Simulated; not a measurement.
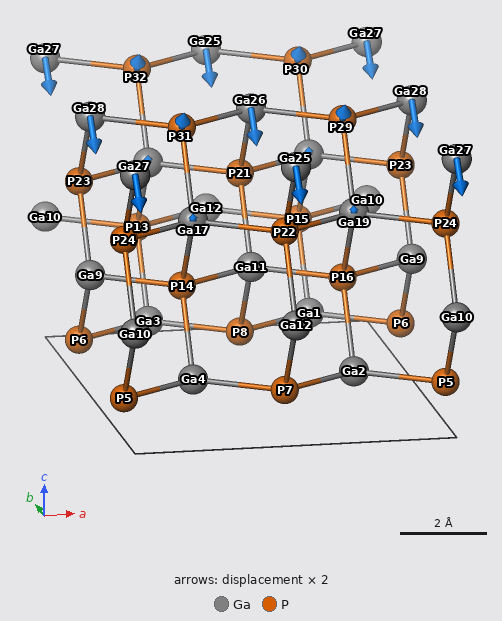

A constrained relaxation of a slab of composition GaP (cut from the F-43m phase). The starting structure is drawn; blue arrows show the displacements, 2 times their true length.

Style: ball-and-stick. Shown: the cell of the calculation, outlined in the plane, without the vacuum (origin shifted), slightly off an axis.

Case: clean slab, lower planes held. The slab is the (1 1 0) face of GaP. 16 atoms are held fixed.

Theory: DFT PBE+D3(BJ), scalar-relativistic, plane waves, PAW.

Input file:
```yaml
crystal:
  lattice:
    - [7.7015734665, 0.0, 0.0]
    - [0.0, 10.8916696479, 0.0]
    - [0.0, 0.0, 21.7761800998]
  atoms:
    - { symbol: Ga, position: [0.25, 0.75, 0.3673738903] }
    - { symbol: Ga, position: [0.25, 0.25, 0.3673738903] }
    - { symbol: Ga, position: [0.75, 0.75, 0.3673738903] }
    - { symbol: Ga, position: [0.75, 0.25, 0.3673738903] }
    - { symbol: P, position: [0.5, 0.125, 0.3673738903] }
    - { symbol: P, position: [0.5, 0.625, 0.3673738903] }
    - { symbol: P, position: [0.0, 0.125, 0.3673738903] }
    - { symbol: P, position: [0.0, 0.625, 0.3673738903] }
    - { symbol: Ga, position: [0.5, 0.5, 0.4557912968] }
    - { symbol: Ga, position: [0.5, 0.0, 0.4557912968] }
    - { symbol: Ga, position: [0.0, 0.5, 0.4557912968] }
    - { symbol: Ga, position: [0.0, 0.0, 0.4557912968] }
    - { symbol: P, position: [0.75, 0.875, 0.4557912968] }
    - { symbol: P, position: [0.75, 0.375, 0.4557912968] }
    - { symbol: P, position: [0.25, 0.875, 0.4557912968] }
    - { symbol: P, position: [0.25, 0.375, 0.4557912968] }
    - { symbol: Ga, position: [0.75, 0.25, 0.5442087032] }
    - { symbol: Ga, position: [0.75, 0.75, 0.5442087032] }
    - { symbol: Ga, position: [0.25, 0.25, 0.5442087032] }
    - { symbol: Ga, position: [0.25, 0.75, 0.5442087032] }
    - { symbol: P, position: [0.0, 0.625, 0.5442087032] }
    - { symbol: P, position: [0.0, 0.125, 0.5442087032] }
    - { symbol: P, position: [0.5, 0.625, 0.5442087032] }
    - { symbol: P, position: [0.5, 0.125, 0.5442087032] }
    - { symbol: Ga, position: [0.0, 0.0, 0.6326261097] }
    - { symbol: Ga, position: [0.0, 0.5, 0.6326261097] }
    - { symbol: Ga, position: [0.5, 0.0, 0.6326261097] }
    - { symbol: Ga, position: [0.5, 0.5, 0.6326261097] }
    - { symbol: P, position: [0.25, 0.375, 0.6326261097] }
    - { symbol: P, position: [0.25, 0.875, 0.6326261097] }
    - { symbol: P, position: [0.75, 0.375, 0.6326261097] }
    - { symbol: P, position: [0.75, 0.875, 0.6326261097] }
basis:
  ecutwfc: 420
kpoints:
  mp_grid: { grid: [2, 2, 1] }
hamiltonian:
  xc: pbe
  dispersion: d3bj
scf:
  occupations: { method: gaussian, width: 0.05 }
output:
  forces: true
  eigenvalues: true
  write_density: true
  write_potential: true
  elf: true
  volumetric_format: npy
relax:
  adjacent_minimum: "off"
  f_tol: 0.03
  max_steps: 70
  constraints: [{ sites: [0, 1, 2, 3, 4, 5, 6, 7, 8, 9, 10, 11, 12, 13, 14, 15] }]
efield:
  axis: 3
  dipole_correction: true
  ramp_width: 0.04
```

Launched with:
```bash
dft run input.yaml --threads 4 --pin off --max-ram 10240MiB --backend cpu --events-out ev --progress --plain --runs-dir out
```

> What happened in the run?

The largest moves, 0.51 Å, are those of Ga25, Ga26, Ga27 and Ga28. Ga26 goes at 43° to the normal (−c side). Largest moves by element: Ga 0.51 Å, P 0.26 Å. The cell doesn't change. Some distances before and after: P13–Ga18 2.358 → 2.430 Å, P21–Ga26 2.358 → 2.316 Å, Ga25–P30 2.358 → 2.326 Å, Ga10–P24 2.358 → 2.384 Å. Bond angles that change, for instance: Ga18–P32–Ga25 109.5° → 92.1°, P22–Ga25–P30 109.5° → 122.8°, Ga10–P24–Ga27 109.5° → 96.2°. The energy falls by 2.263 eV per cell of the calculation in 5 accepted moves (6 points after the start). Largest force component left free by the constraints: 1.3 eV/Å at the start, 0.0026 eV/Å at the end. The line search rejected the trial step at point 3 of the run, counted from 0. The run took 62 s on 4 threads of AMD EPYC 9R45 96-Core Processor (Zen 5), on a shared host, peak memory 5.9 GiB.
